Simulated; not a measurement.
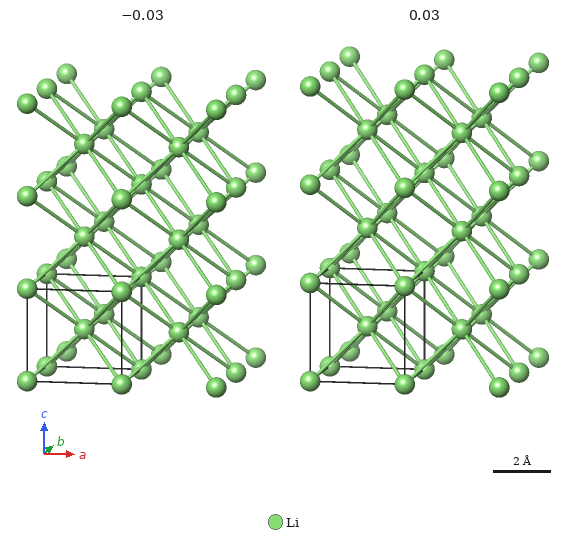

A crystal of Li (set up in Im-3m), under strain along c alone (the other axes held, atoms fixed by symmetry), with energies (extrapolated to zero smearing) counted from the relaxed crystal, which is the row at zero. The picture shows the first and the last member. A ball-and-stick model of the cell of the calculation, repeated 2 × 2 × 3 with one cell outlined, seen slightly off an axis.

Computed with an electronic-structure code: DFT PBEsol, scalar-relativistic, plane waves, PAW. (plane-wave cutoff 420 eV; k-point mesh 16 × 16 × 16; occupations gaussian; smearing width 0.1 eV; no spin polarisation)

| strain | energy (meV/atom) | a (Å) | c (Å) |
| --- | --- | --- | --- |
| −0.03 | 1.08 | 3.431 | 3.329 |
| −0.02 | ? | ? | ? |
| −0.01 | 0.13 | 3.431 | 3.397 |
| 0.0 | 0.00 | 3.431 | 3.431 |
| 0.01 | 0.08 | 3.431 | 3.466 |
| 0.02 | 0.36 | 3.431 | 3.500 |
| 0.03 | 0.85 | 3.431 | 3.534 |

Question: Estimate the missing row from the others, and compare with the calculation.

Answer: A parabola through three neighbouring rows (−0.03, −0.01, 0.0) gives, with Lagrange weights, (0.3333)(1.08) + (1.0000)(0.13) + (−0.3333)(0.00) = 0.49 meV/atom. The calculation gives 0.49 meV/atom (a = 3.431 Å, c = 3.363 Å). The estimate is right to the digits shown. From the first member to the last: Li–Li 2.942 → 3.002 Å.

The whole series:

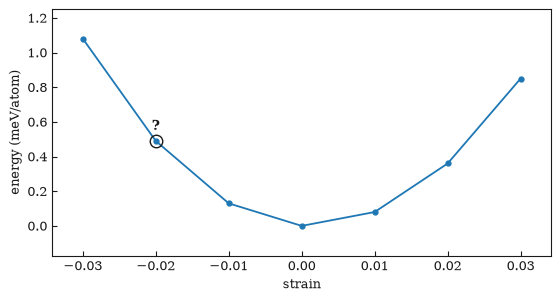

Each member starts from this one structure; whether another phase lies lower wasn't checked.

Timing: 7 of the runs behind this (PBEsol single point; inputs of 2 atoms) took 1.1 to 8.7 s of wall time each (median 6.1 s), on one thread of Arm Neoverse V1 or Intel Xeon 6975P-C (Granite Rapids). Launch command: `dft run input.yaml --threads 1 --pin off --max-ram 2560MiB --backend cpu --events-out ev --progress --plain --runs-dir out`. The hosts were shared, so the times are rough. The program was a development build.
